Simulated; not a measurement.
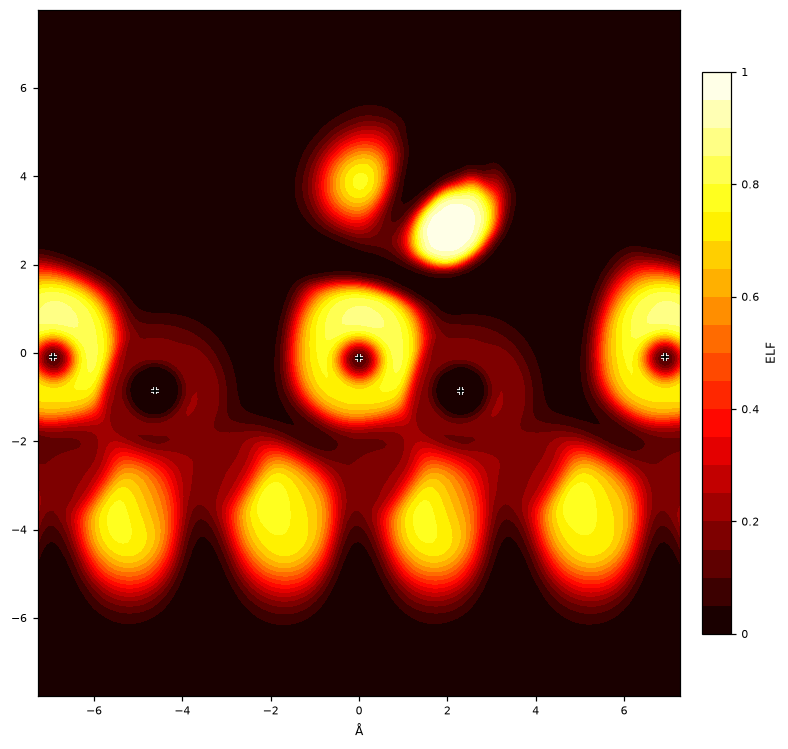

The electron localisation function on a plane through atoms (crosses mark nuclei in the plane).

These are results of an electronic-structure code, DFT PBE+D3(BJ), scalar-relativistic, plane waves, PAW, not measurements.

Candidates:
A. ZrO$_{2}$ (slab), a = 7.19 Å, b = 7.19 Å, c = 23.34 Å, α = 90.00°, β = 90.00°, γ = 120.00°. Relaxed with some atoms or directions held in place (force components of up to 0.9 eV/Å remain).
B. InP, a = 5.47 Å, b = 5.47 Å, c = 5.47 Å, α = 90.00°, β = 90.00°, γ = 90.00°. Space group Fm-3m.
C. Zn$_{8}$H$_{2}$CSe$_{8}$O (slab), a = 8.00 Å, b = 8.00 Å, c = 23.84 Å, α = 90.00°, β = 90.00°, γ = 120.00°. Relaxed with some atoms or directions held in place (force components of up to 0.3 eV/Å remain).

> Which candidate gave the map?

Candidate C: Zn$_{8}$H$_{2}$CSe$_{8}$O on the (110) plane of the calculation cell, a cut from vacuum to vacuum, which holds Se and Zn. Zn–Se (2.42 Å): the ELF is about 0.60 at the midpoint.

Timing: 3 timed runs behind this (inputs of 2 to 36 atoms) took 4.3 s to 5.6 min of wall time each, on 4 to 8 threads of various Arm Neoverse and Intel Xeon processors. The hosts were shared, and the program was a development build.
